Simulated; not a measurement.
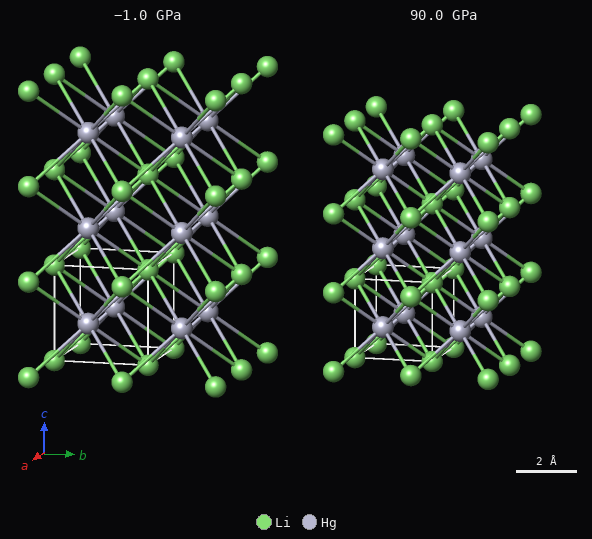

Crystalline LiHg (set up in Pm-3m), relaxed (cell and atoms) at several target pressures. The picture shows the first and the last member. Style: ball-and-stick. Shown: the cell of the calculation, repeated 2 × 2 × 3 with one cell outlined, slightly off an axis.

Computed with an electronic-structure code: DFT PBEsol, scalar-relativistic, plane waves, PAW. Set-up: plane-wave cutoff 420 eV; k-point mesh 12 × 12 × 12 at −1.0 to 4.0, 14 × 14 × 14 at 12.0 to 50.0, 16 × 16 × 16 at 90.0 GPa; occupations gaussian; smearing width 0.1 eV; no spin polarisation; cell and atoms relaxed; force threshold 0.008 eV/Å.

| pressure (GPa) | volume (Å³/atom) | a (Å) |
| --- | --- | --- |
| −1.0 | 17.753 | 3.287 |
| 0.0 | 17.292 | 3.258 |
| 1.0 | 16.886 | 3.232 |
| 4.0 | 15.942 | 3.171 |
| 12.0 | 14.364 | 3.063 |
| 25.0 | 12.898 | 2.955 |
| 50.0 | ? | ? |
| 90.0 | 10.026 | 2.717 |

Question: Fill in the missing row.

Answer: Murnaghan's form V = V₀(1 + B′P/B₀)^(−1/B′), with V₀ = 17.292 Å³ from the row at zero pressure, fits the other rows with B₀ = 42.4 GPa and B′ = 4.24 (largest miss 0.031 Å³). At 50.0 GPa it gives 17.292 × (1 + 4.24 × 50.0/42.4)^(−1/4.24) = 11.332 Å³ per atom. The calculation gives 11.354 Å³/atom (a = 2.832 Å). The estimate is 0.022 Å³/atom too low. From the first member to the last: Hg–Li 2.846 → 2.353 Å.

The whole series:

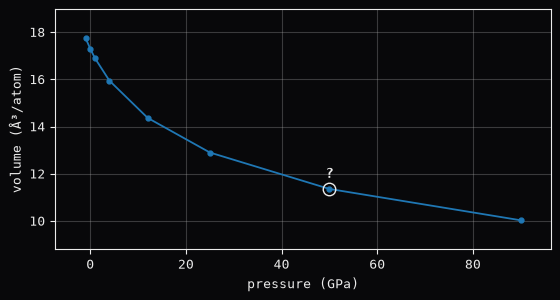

Timing: 8 of the runs behind this (inputs of 2 atoms) needed 12 to 22 s of wall time each (median 14 s), on one thread (processor not recorded). Among them: PBEsol cell relaxation, 14 s. Launch command: `dft run input.yaml --threads 1 --pin off --max-ram 1331MiB --backend cpu --events-out ev --progress --plain --runs-dir out`. The program was a development build.
